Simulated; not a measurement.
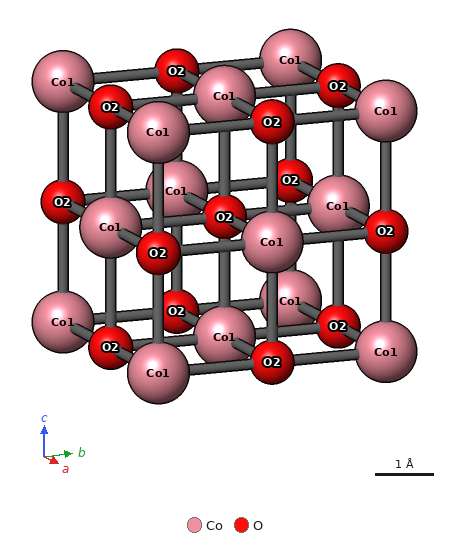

Fig. 1: The structure (ball-and-stick view of the cell 4 times as large as that of the calculation, set on its symmetry axes, seen slightly off an axis; atoms are numbered from 1 in the order of the input).

# Two runs on CoO

System: CoO (Fm-3m, 2 atoms in the cell).
Method of run 1: DFT PBE+U, scalar-relativistic, plane waves, PAW, Ueff = 3.32 eV on Co d, spin-polarised.

The structure derives from an entry of the Crystallography Open Database. Text and figures count atoms from 1; the logs count them from 0 in places.

### Input file, run 1
```yaml
crystal:
  lattice:
    - [0.0, 2.1356054008, 2.1356054008]
    - [2.1356054008, 0.0, 2.1356054008]
    - [2.1356054008, 2.1356054008, 0.0]
  atoms:
    - { symbol: Co, position: [0.0, 0.0, 0.0], spin: 2.79 }
    - { symbol: O, position: [0.5, 0.5, 0.5], spin: 0.28 }
basis:
  ecutwfc: 520.0
kpoints:
  mp_grid: { grid: [20, 20, 20] }
hamiltonian:
  xc: pbe
  hubbard: { sites: [{ species: Co, l: d, u_eff: 3.32 }] }
scf:
  occupations: { method: gaussian, width: 0.15 }
output:
  forces: true
  stress: true
  eigenvalues: true
  populations: true
  write_density: true
  write_potential: true
  elf: true
  volumetric_format: npy
magnetization:
  spin_polarized: true
```

Command:
```bash
dft run input.yaml --threads 1 --pin off --max-ram 2048MiB --backend cpu --events-out ev --progress --plain --runs-dir out
```

Hardware: 1 thread of Intel Xeon (Sapphire Rapids), 192 GiB of memory available, shared host.

### Output, shortened to warnings, some set-up lines, iterations and results (run 1)
```
Basis set: ecut = 520 eV, 531 PW (Γ), exchange–correlation on 48×48×48 points (8 copies of the dense FFT grid, shifted against one another)
Symmetry: 48 space group operations
k-points: 256 of 8000
Initial density: superposition of atomic densities (chi_scale 0.1, normalization cell, long waves kept (reshape's long-wave potential 0.00 eV rms))
[...]
SCF iter   1: F=—  HF=-5692.163035 eV  |F-HF|=—  |Δ(HF+E_count)|=         —  Δρ=3.43e-1 (↑1.21e-1 ↓3.43e-1)  dr2=3.08e1  dr2_m=3.13e0  M=1.638 μB ∫|m|=1.638 μB  β_m=0.30  …
SCF iter   2: F=—  HF=-5690.249460 eV  |F-HF|=—  |Δ(HF+E_count)|=    1.91e0  Δρ=1.31e-1 (↑5.58e-2 ↓1.31e-1)  dr2=1.81e0  dr2_m=9.21e-1  M=3.000 μB ∫|m|=3.002 μB  β_m=0.30  …
SCF iter   3: F=—  HF=-5690.179292 eV  |F-HF|=—  |Δ(HF+E_count)|=   7.02e-2  Δρ=7.81e-2 (↑3.57e-2 ↓7.81e-2)  dr2=3.65e-1  dr2_m=4.40e-1  M=3.000 μB ∫|m|=3.002 μB  β_m=1.00  …
SCF iter   4: F=—  HF=-5690.260821 eV  |F-HF|=—  |Δ(HF+E_count)|=   8.15e-2  Δρ=1.26e-2 (↑8.99e-3 ↓1.26e-2)  dr2=2.20e-2  dr2_m=2.35e-3  M=2.970 μB ∫|m|=2.979 μB  β_m=0.30  …
SCF iter   5: F=—  HF=-5690.442513 eV  |F-HF|=—  |Δ(HF+E_count)|=   1.82e-1  Δρ=1.67e-2 (↑7.57e-3 ↓1.67e-2)  dr2=7.75e-2  dr2_m=5.55e-3  M=2.999 μB ∫|m|=3.012 μB  β_m=0.30  …
[... 35 lines ...]
SCF iter   2: F=-5691.410055 eV  HF=-5691.410055 eV  |F-HF|=4.85e-10  |Δ(HF+E_count)|=   4.83e-9  Δρ=2.74e-6 (↑2.74e-6 ↓1.81e-6)  dr2=2.98e-10  dr2_m=8.26e-10  M=3.000 μB …
SCF 3 converged in 2 iterations: F = -5691.410055 eV  dr2 = 2.98e-10
SCF iter   1: F=—  HF=-5691.410055 eV  |F-HF|=—  |Δ(HF+E_count)|=         —  Δρ=2.74e-6 (↑2.74e-6 ↓1.81e-6)  dr2=2.98e-10  dr2_m=8.26e-10  M=3.000 μB ∫|m|=3.007 μB  …
SCF iter   2: F=-5691.410055 eV  HF=-5691.410055 eV  |F-HF|=1.44e-9  |Δ(HF+E_count)|=   1.27e-9  Δρ=2.62e-6 (↑8.30e-7 ↓2.62e-6)  dr2=1.76e-9  dr2_m=1.61e-10  M=3.000 μB …
SCF 4 converged in 2 iterations: F = -5691.410055 eV  dr2 = 1.76e-9
SCF converged after 2 iterations
Magnetization: 3.0000 μB (13.0000 up, 10.0000 down)
Absolute magnetization: 3.0056 μB (∫|ρ↑−ρ↓|, with the PAW one-centre terms)
Spin contamination: 0.0032 ħ² per cell (⟨S²⟩ above its minimum at these occupations)
Per-site moments (μB) at R_I (Å): [(2.6029944844533577, 0.8809372278299998), (0.22981540508115433, 0.8809372278299998)]
Free energy (F): -5691.410055 eV
Harris-Foulkes:  -5691.410055 eV  (|F-HF|=4.85e-10)
Internal energy: -5691.410055 eV  (E = F + TS)
E sigma→0 (E₀):  -5691.410055 eV
Fermi energy:    13.978419 eV
--- Per-component energies (eV) ---
  E_band       = -320.213608
  E_kinetic    = 616.920141
  E_local      = -3444.654531  (includes V_loc(G=0)·N_el)
  E_nonlocal   = 515.285183
  E_hartree    = 1413.264879
  E_xc         = -228.711031
  E_vxc        = -293.882457  (∫ρ·V_xc dr)
  E_hubbard    = 0.512658  (on-site DFT+U / exact-exchange correction)
  E_vhub       = -11.060488  (the Hubbard potential's part of the band-sum identity)
  E_paw        = -1677.522625  (= ΣΔE_a)
  E_vpaw       = -529.351899  (= ΣTr[D̂ρ^β])
  E_aug_tail   = 0.000749  (compensation charges beyond the density's cutoff)
  E_ewald      = -2886.505478
  E_smearing   = -0.000000  (= −TS)
  E_closure    = 0.000000  (closes the sum)
  Σ components = -5691.410055   (vs F -5691.410055, Δ=0.00e0)
--- Forces (eV/Å), atoms counted from 1 ---
  atom   1  Co     0.00000000     0.00000000    -0.00000000
  atom   2  O      0.00000000     0.00000000     0.00000000
  max |Σ_I F_I| component: 4.21e-29 eV/Å
--- Stress (GPa, compression-positive) ---
        7.007094      -0.673385      -0.673385
       -0.673385       7.007094      -0.673385
       -0.673385      -0.673385       7.007094
  P = ⅓ Tr σ = 7.0071 GPa (70.071 kbar)
Occupation matrices written to [file]
--- Löwdin populations: 2 sites ---
  site symbol       q [e]    m [muB]
     0     Co     15.8030     2.7008
     1      O      7.0689     0.2938
  spilling = 0.005567 (of n_electrons = 23.000000)
```

For run 2 the input was changed thus:
```diff
-  mp_grid: { grid: [20, 20, 20] }
+  mp_grid: { grid: [18, 18, 18] }
-  write_density: true
-  write_potential: true
-  elf: true
-  volumetric_format: npy
```

How does run 2 compare with run 1?

The energy doesn't change within 0.01 meV per atom. The irreducible k-points go from 781 to 580. On the same kind of shared host run 2 took about 0.67 times as long.

### Output, shortened to warnings, some set-up lines, iterations and results (run 2)
```
Basis set: ecut = 520 eV, 531 PW (Γ), exchange–correlation on 48×48×48 points (8 copies of the dense FFT grid, shifted against one another)
Symmetry: 48 space group operations
k-points: 195 of 5832
Initial density: superposition of atomic densities (chi_scale 0.1, normalization cell, long waves kept (reshape's long-wave potential 0.00 eV rms))
[...]
SCF iter   1: F=—  HF=-5692.162219 eV  |F-HF|=—  |Δ(HF+E_count)|=         —  Δρ=3.43e-1 (↑1.21e-1 ↓3.43e-1)  dr2=3.09e1  dr2_m=3.14e0  M=1.634 μB ∫|m|=1.634 μB  β_m=0.30  …
SCF iter   2: F=—  HF=-5690.250659 eV  |F-HF|=—  |Δ(HF+E_count)|=    1.91e0  Δρ=1.31e-1 (↑5.58e-2 ↓1.31e-1)  dr2=1.82e0  dr2_m=9.22e-1  M=3.000 μB ∫|m|=3.002 μB  β_m=0.30  …
SCF iter   3: F=—  HF=-5690.179486 eV  |F-HF|=—  |Δ(HF+E_count)|=   7.12e-2  Δρ=7.82e-2 (↑3.57e-2 ↓7.82e-2)  dr2=3.66e-1  dr2_m=4.41e-1  M=3.000 μB ∫|m|=3.002 μB  β_m=1.00  …
SCF iter   4: F=—  HF=-5690.260702 eV  |F-HF|=—  |Δ(HF+E_count)|=   8.12e-2  Δρ=1.26e-2 (↑8.99e-3 ↓1.26e-2)  dr2=2.20e-2  dr2_m=2.37e-3  M=2.970 μB ∫|m|=2.979 μB  β_m=0.30  …
SCF iter   5: F=—  HF=-5690.442448 eV  |F-HF|=—  |Δ(HF+E_count)|=   1.82e-1  Δρ=1.67e-2 (↑7.59e-3 ↓1.67e-2)  dr2=7.76e-2  dr2_m=5.54e-3  M=2.999 μB ∫|m|=3.012 μB  β_m=0.30  …
[... 35 lines ...]
SCF iter   2: F=-5691.410050 eV  HF=-5691.410050 eV  |F-HF|=4.93e-10  |Δ(HF+E_count)|=   6.67e-9  Δρ=2.75e-6 (↑2.75e-6 ↓1.82e-6)  dr2=2.97e-10  dr2_m=8.34e-10  M=3.000 μB …
SCF 3 converged in 2 iterations: F = -5691.410050 eV  dr2 = 2.97e-10
SCF iter   1: F=—  HF=-5691.410050 eV  |F-HF|=—  |Δ(HF+E_count)|=         —  Δρ=2.75e-6 (↑2.75e-6 ↓1.82e-6)  dr2=2.96e-10  dr2_m=8.33e-10  M=3.000 μB ∫|m|=3.007 μB  …
SCF iter   2: F=-5691.410050 eV  HF=-5691.410050 eV  |F-HF|=1.45e-9  |Δ(HF+E_count)|=   1.28e-9  Δρ=2.62e-6 (↑8.31e-7 ↓2.62e-6)  dr2=1.77e-9  dr2_m=1.62e-10  M=3.000 μB …
SCF 4 converged in 2 iterations: F = -5691.410050 eV  dr2 = 1.77e-9
SCF converged after 2 iterations
Magnetization: 3.0000 μB (13.0000 up, 10.0000 down)
Absolute magnetization: 3.0056 μB (∫|ρ↑−ρ↓|, with the PAW one-centre terms)
Spin contamination: 0.0032 ħ² per cell (⟨S²⟩ above its minimum at these occupations)
Per-site moments (μB) at R_I (Å): [(2.6029942936209234, 0.8809372278299998), (0.22981534698504763, 0.8809372278299998)]
Free energy (F): -5691.410050 eV
Harris-Foulkes:  -5691.410050 eV  (|F-HF|=4.93e-10)
Internal energy: -5691.410050 eV  (E = F + TS)
E sigma→0 (E₀):  -5691.410050 eV
Fermi energy:    13.979398 eV
--- Per-component energies (eV) ---
  E_band       = -320.213526
  E_kinetic    = 616.920073
  E_local      = -3444.653927  (includes V_loc(G=0)·N_el)
  E_nonlocal   = 515.284633
  E_hartree    = 1413.264409
  E_xc         = -228.711019
  E_vxc        = -293.882442  (∫ρ·V_xc dr)
  E_hubbard    = 0.512659  (on-site DFT+U / exact-exchange correction)
  E_vhub       = -11.060488  (the Hubbard potential's part of the band-sum identity)
  E_paw        = -1677.522148  (= ΣΔE_a)
  E_vpaw       = -529.350902  (= ΣTr[D̂ρ^β])
  E_aug_tail   = 0.000749  (compensation charges beyond the density's cutoff)
  E_ewald      = -2886.505478
  E_smearing   = -0.000000  (= −TS)
  E_closure    = -0.000000  (closes the sum)
  Σ components = -5691.410050   (vs F -5691.410050, Δ=0.00e0)
--- Forces (eV/Å), atoms counted from 1 ---
  atom   1  Co     0.00000000    -0.00000000    -0.00000000
  atom   2  O      0.00000000    -0.00000000     0.00000000
  max |Σ_I F_I| component: 4.21e-29 eV/Å
--- Stress (GPa, compression-positive) ---
        7.007290      -0.673377      -0.673377
       -0.673377       7.007290      -0.673377
       -0.673377      -0.673377       7.007290
  P = ⅓ Tr σ = 7.0073 GPa (70.073 kbar)
Occupation matrices written to [file]
--- Löwdin populations: 2 sites ---
  site symbol       q [e]    m [muB]
     0     Co     15.8030     2.7008
     1      O      7.0689     0.2938
  spilling = 0.005567 (of n_electrons = 23.000000)
```

### The two runs side by side

| quantity | run 1 | run 2 |
| --- | --- | --- |
| outcome | converged | converged |
| free energy per atom (eV) | −2845.7050 | −2845.7050 |
| gap on the mesh (eV) | 1.28 | 1.28 |
| net moment of the cell (μB) | 3.00 | 3.00 |
| absolute moment of the cell (μB) | 3.01 | 3.01 |
| pressure (GPa) | 7.01 | 7.01 |
| largest force (eV/Å) | 0.000 | 0.000 |
| irreducible k-points | 781 | 580 |
| plane waves at Γ | 531 | 531 |
| wall time (shared host) | 6.2 min | 4.1 min |

For both runs: The electronic state found may not be the lowest one. Warnings: the search outside the symmetry group is no proof of a minimum. The cell is under a pressure of 7.0 GPa at this level, so it is not at its volume of zero pressure.
